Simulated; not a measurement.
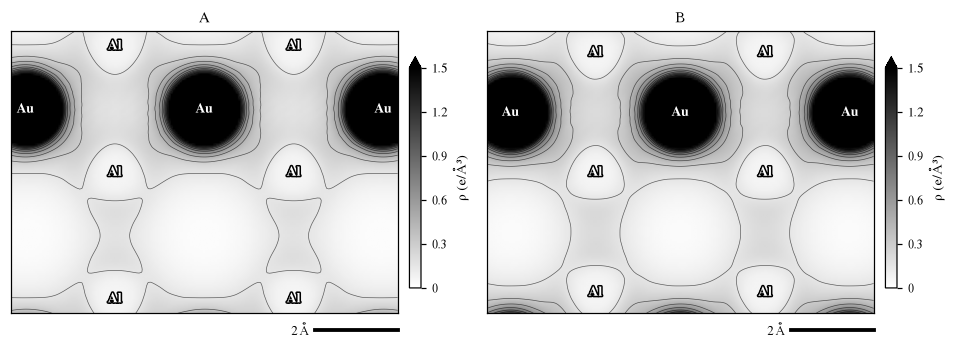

Al2Au. The valence pseudo-density of two cells that differ in size, on the (11̄0) plane of each (indices in the axes of the calculation cell), at one length scale and on one colour scale; one has 16.3 and the other 19.1 Å³ an atom.

Theory: DFT PBE, scalar-relativistic, plane waves, PAW.

Core electrons are frozen (PAW), and the valence fields are smoothed inside the atomic spheres.

The larger cell:

```
Al Au
1.0
     0.00000    3.06040    3.06040
     3.06040    0.00000    3.06040
     3.06040    3.06040    0.00000
Al Au
2 1
Direct
  0.25000 0.25000 0.25000
  0.75000 0.75000 0.75000
  0.00000 0.00000 0.00000
```

The smaller cell: a = 4.107 Å, b = 4.107 Å, c = 4.107 Å, α = 60.00°, β = 60.00°, γ = 60.00°.

Q: Which is the denser cell? Describe the effect of the change.

A: Panel B is the smaller cell, by 15 % in volume. From the larger cell to the smaller, the shortest Al–Au contact goes from 2.65 to 2.51 Å, and the density at its midpoint from 0.37 to 0.47 e/Å³; the pressure goes from −2.9 to 18 GPa.

Timing: of two timed runs behind this (PBE single point; inputs of 3 atoms), the shorter took 3.6 s of wall time and the longer 4 s, on one thread of Intel Xeon Platinum 8375C (Ice Lake). The hosts were shared, and the program was a development build.
